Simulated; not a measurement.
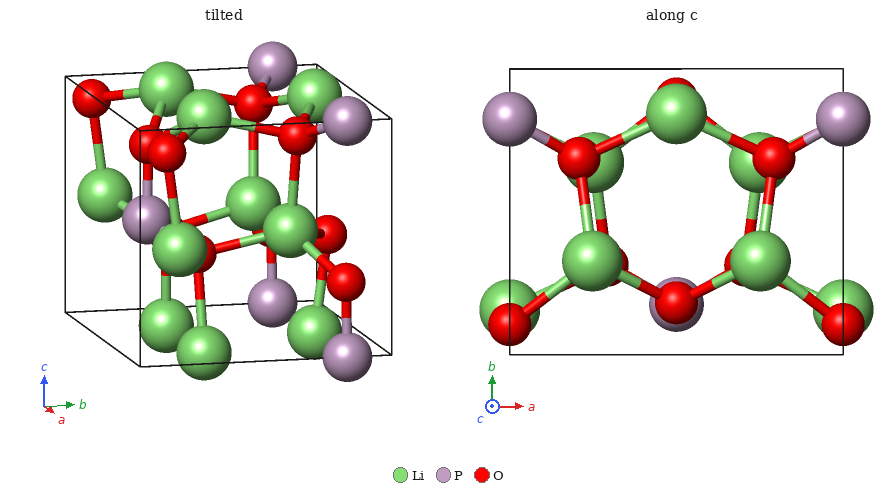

An orthographic ball-and-stick view of the structure, slightly off an axis and along the c axis. The lines enclose the conventional unit cell; boundary atoms appear with their images. Cell: a = 6.06 Å, b = 5.19 Å, c = 4.81 Å, α = 90.00°, β = 90.00°, γ = 90.00°.

Shown is a structure as deposited in the Crystallography Open Database, scaled to 97.4 % of the listed volume, as it stood before any relaxation. It went into a calculation with the program.

Describe the crystal.

It has the composition Li$_{3}$PO$_{4}$. Its lattice is primitive orthorhombic, its space group Pmn2_1 (No. 31). Cell content 6 Li, 2 P, 8 O; Z = 2. The neighbours of Li are four O in a distorted tetrahedral arrangement at about 1.9 to 2.0 Å. The neighbours of P are four O in a tetrahedral arrangement at about 1.5 Å. Each O has three Li and one P in a distorted tetrahedral arrangement (about 1.9 to 2.0 Å to Li, 1.5 Å to P). With all bonds counted the structure is a three-dimensional framework. Leaving out the bonds to Li, what remains is separate PO4 groups.

All computed values are from DFT, PAW plane waves, PBE. Settings: a cutoff energy of 420 eV, k-points on a 4×5×5 grid, Fermi-Dirac smearing of 0.1 eV, no spin polarisation.

Does it come out as a metal, or with a gap?

An insulator at this level, with a gap of 6.33 eV on the k-mesh.

How are the electrons shared out in a Bader analysis?

Li +0.89 e; P +3.79 e; O -1.61 e.

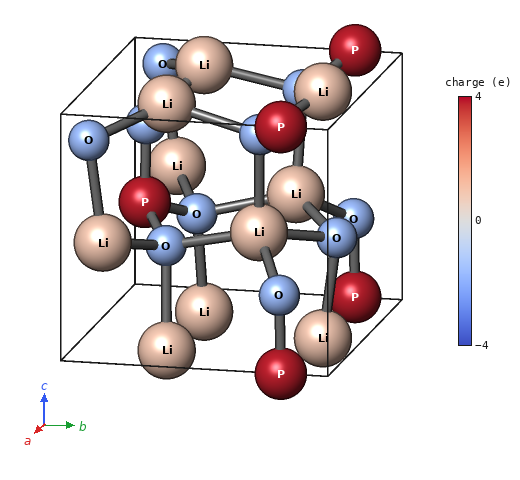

The atoms coloured by those charges. The run's cell of 16 atoms is drawn.

Is the structure in equilibrium?

No. The largest force is 1.40 eV/Å, on O. The pressure is 8.4 GPa, so the cell would expand.

Timing: the run behind this (16 atoms in its input) needed 2.6 min of wall time on one thread (processor not recorded). The program was a development build.
